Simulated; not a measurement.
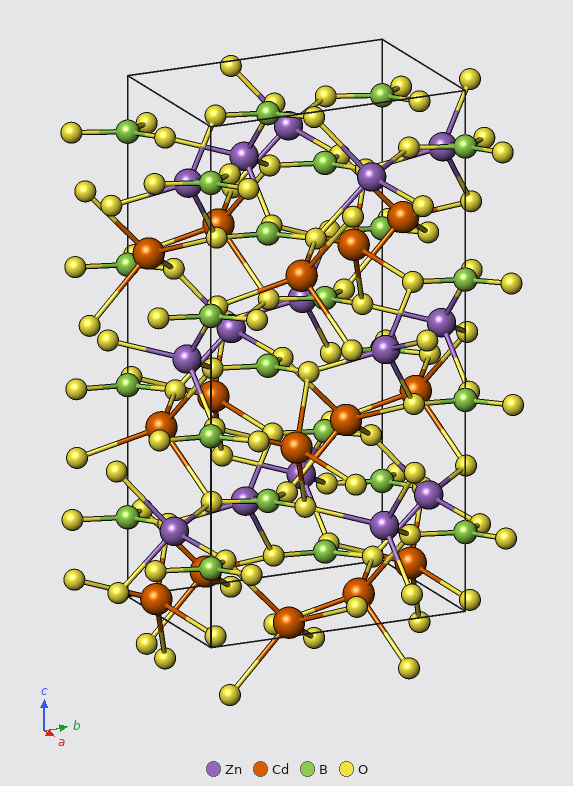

This ball-and-stick model is shown slightly off an axis. The conventional unit cell is outlined; an atom on or near a face, edge or corner is repeated at each equivalent position. Some atoms of the next cells are drawn as well.

Sticks mark B–O up to 1.74 Å, Cd–O up to 2.73 Å, O–Zn up to 2.44 Å (cut-off distances).

The composition is Zn₃Cd₃B₄O₁₂.

> What is the coordination of B?

Each B has three O in a trigonal planar arrangement.

> What is Cd bonded to?

Four O in a distorted tetrahedral arrangement.

> In how many dimensions do the bonds extend?

The bonds build a three-dimensional framework.

Its origin is a structure listed in the Materials Project. Earlier steps of the study may have refined or changed the cell and positions. It went into a calculation with the program.

At this level of theory the cell isn't at rest (stretched, at -5 GPa), so its distances can differ from those at equilibrium, the more so the softer the solid.

Run time: the run behind this (22 atoms in its input) took 61 s on one thread of Intel Xeon Platinum 8259CL (Skylake/Cascade Lake). The host was shared with other jobs. The program was a development build.
